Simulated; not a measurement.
Consider MoSe2 (slab).

```xyz
12
Lattice="3.2762 0.0000 0.0000 -1.6381 2.8373 0.0000 0.0000 0.0000 39.4467" Properties=species:S:1:pos:R:3 pbc="T T T"
Se    0.0000    1.8915    8.5000
Mo    1.6381    0.9457   10.1745
Se    0.0000    1.8915   11.8490
Se    1.6381    0.9457   14.8659
Mo    0.0000    1.8915   16.5404
Se    1.6381    0.9457   18.2149
Se    0.0000    1.8915   21.2318
Mo    1.6381    0.9457   22.9063
Se    0.0000    1.8915   24.5808
Se    1.6381    0.9457   27.5977
Mo    0.0000    1.8915   29.2722
Se    1.6381    0.9457   30.9467
```

Computed without spin polarisation.

Method: DFT PBE+D3(BJ), scalar-relativistic, plane waves, PAW.

What will maps of the valence pseudo-density and electron localisation function show?

Mo–Se (2.53 Å): ρ at the midpoint is about 0.53 e/Å³; the ELF is about 0.50 at the midpoint.

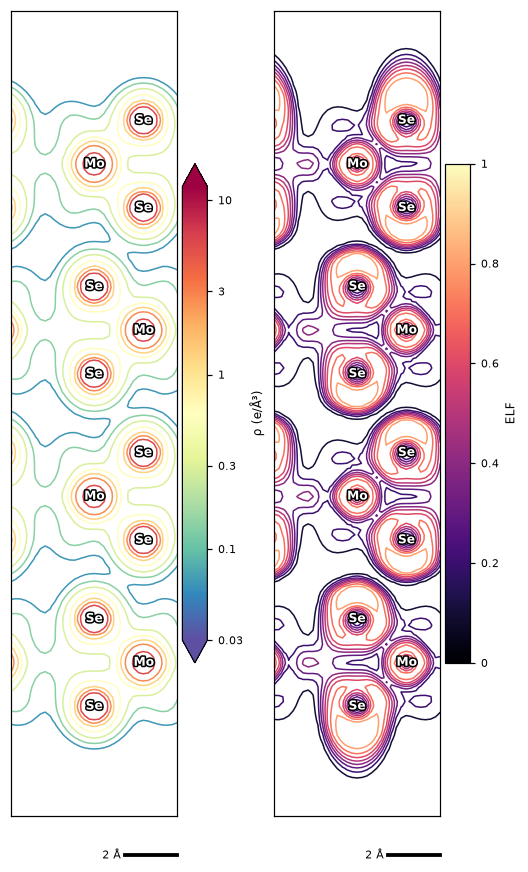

Computed valence pseudo-density and electron localisation function on the (110) plane of the calculation cell, a cut from vacuum to vacuum, in this order. 

Core electrons are frozen (PAW), and the valence fields are smoothed inside the atomic spheres.

Cost: a run of the PBE+D3(BJ) relaxation behind this (12 atoms in its input) took 23 s of wall time on 4 threads of Intel Xeon 6975P-C (Granite Rapids), with a peak memory of 1.3 GiB. The host was shared with other jobs. The program was a development build.
